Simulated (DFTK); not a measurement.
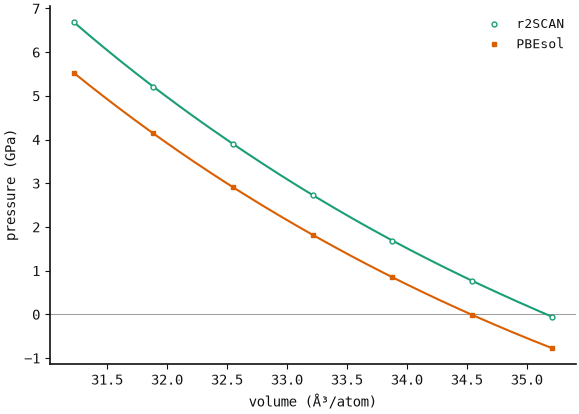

Computed with DFTK 0.8.2: plane-wave DFT, no spin polarisation; energies at scaled volumes of the given cell, shape and fractions fixed, counted from the fit's minimum, third-order Birch-Murnaghan fit. All runs: no spin polarisation.

- occupations: Fermi–Dirac
- smearing width: 0.05 eV

**Figure.** Pressure against volume, with one curve for each functional, for HgTe (space group F-43m).

Settings that differ: r2SCAN: wave cutoff 1310 eV, k mesh 4×4×4, potentials cp2k.nc.sr.pbe.v0_1.semicore.gth; PBEsol: wave cutoff 1090 eV, k mesh 7×7×7, potentials dojo.nc.sr.pbesol.v0_4_1.standard.

The fitted equilibrium volumes, smallest first, are PBEsol 34.549, r2SCAN 35.182 Å³/atom. The fitted bulk moduli, smallest first, are r2SCAN 41.1, PBEsol 42.2 GPa. For r2SCAN, the pressure falls from 6.69 GPa at volume 31.22 Å³/atom to −0.05 GPa at 35.21 Å³/atom. For PBEsol, the pressure falls from 5.53 GPa at volume 31.22 Å³/atom to −0.77 GPa at 35.21 Å³/atom, and changes sign near 34.54 Å³/atom.

Caveats: coarse k mesh (r2SCAN); the fit and the printed pressures don't fully agree, or the minimum lies near the end of the range (r2SCAN); spin-orbit coupling left out, heavy elements.

Wall times with 2 atoms in the input: r2SCAN equation of state, 20 min on one thread of Intel Xeon Platinum 8488C (Sapphire Rapids); PBEsol equation of state, 35 min on one thread of AMD EPYC 7R43 (Zen 3). Launch command: `julia --threads=1 run.jl`. The times give a sense of scale, and aren't a controlled comparison. The hosts were shared, so the times are rough.
